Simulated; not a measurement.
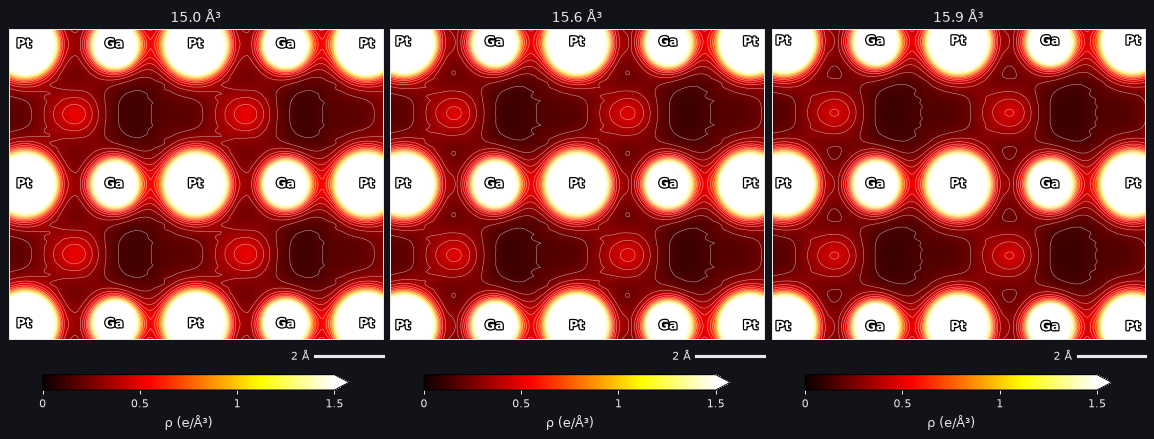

Ga$_{3}$Pt$_{2}$. The valence pseudo-density of cells scaled evenly to different volumes (given per atom above each panel), on the (11̄0) plane of each (indices in the axes of the cell below), at one length scale and on one colour scale.

Level of theory: Kohn-Sham DFT of a periodic cell, PBE, built-in PAW.

The largest cell:

```cif
data_structure
_symmetry_space_group_name_H-M 'P 1'
_symmetry_Int_Tables_number 1
_cell_length_a 4.2200
_cell_length_b 4.2200
_cell_length_c 5.1700
_cell_angle_alpha 90.000
_cell_angle_beta 90.000
_cell_angle_gamma 120.000
_cell_volume 79.73
loop_
_atom_site_label
_atom_site_type_symbol
_atom_site_fract_x
_atom_site_fract_y
_atom_site_fract_z
_atom_site_occupancy
Pt1 Pt 0.66667 0.33333 0.84000 1
Pt2 Pt 0.33333 0.66667 0.16000 1
Ga1 Ga 0.66667 0.33333 0.36700 1
Ga2 Ga 0.33333 0.66667 0.63300 1
Ga3 Ga 0.00000 0.00000 0.00000 1
```

| volume (Å³/atom) | Ga–Pt contact in the plane (Å) | ρ at its midpoint (e/Å³) | pressure (GPa) | 
| --- | --- | --- | --- |
| 14.99 | 2.395 | 0.618 | 22.9 | 
| 15.31 | 2.412 | ? | ? | 
| 15.63 | 2.429 | 0.584 | 13.8 | 
| 15.95 | 2.445 | 0.570 | 9.9 | 

What values belong in the row with question marks?

Over the known rows ln ρ falls by 1.62 per Å of Ga–Pt distance (a least-squares line), which gives 0.601 e/Å³ at 2.412 Å; the calculation gives 0.601 e/Å³. For the pressure, a straight line in volume between the neighbouring rows gives 18.4 GPa; the calculation gives 18.1.

Run times: 4 timed runs behind this (PBE single point; inputs of 5 atoms) took 3.9 to 4.3 s of wall time each, on 2 threads of Arm Neoverse V1. Launch command: `dft run input.yaml --threads 2 --pin off --max-ram 5120MiB --backend cpu --events-out ev --progress --plain --runs-dir out`. The hosts were shared with other jobs. The program was a development build.
